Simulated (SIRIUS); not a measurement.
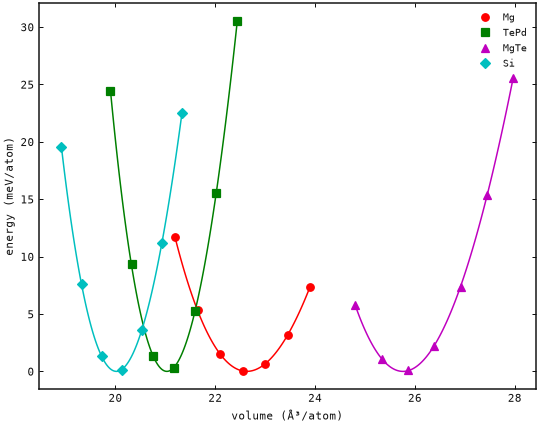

Figure. Energy against volume, with one curve for each compound, for Mg, MgTe, Si and TePd (all in space group P6_3/mmc (No. 194)).

Settings that differ: Mg: k mesh 10×10×3; TePd: k mesh 7×7×5; MgTe: k mesh 7×7×4; Si: k mesh 8×8×4.

The fitted equilibrium volumes, smallest first, are Si 20.020, TePd 21.030, Mg 22.633, MgTe 25.760 Å³/atom. The fitted bulk moduli, smallest first, are Mg 36.6, MgTe 49.1, Si 93.6, TePd 116.6 GPa.

How it was computed, with SIRIUS 7.12.0: all-electron LAPW DFT, no spin polarisation; energies at scaled volumes of the given cell, shape and fractions fixed, counted from the fit's minimum, third-order Birch-Murnaghan fit. Level: PBEsol.

- occupations: Fermi–Dirac
- smearing width: 0.05 eV
- potentials: all electron FP LAPW

Caveats: the atomic fractions, and in a volume scan the shape, are frozen while scaling, which makes layered, chain and framework solids too stiff.

Run times: 4 timed runs behind this (PBEsol equation of state; inputs of 4 atoms) needed 11 to 18 min of wall time each, on one thread of various Arm Neoverse and Intel Xeon processors. The hosts were shared with other jobs.
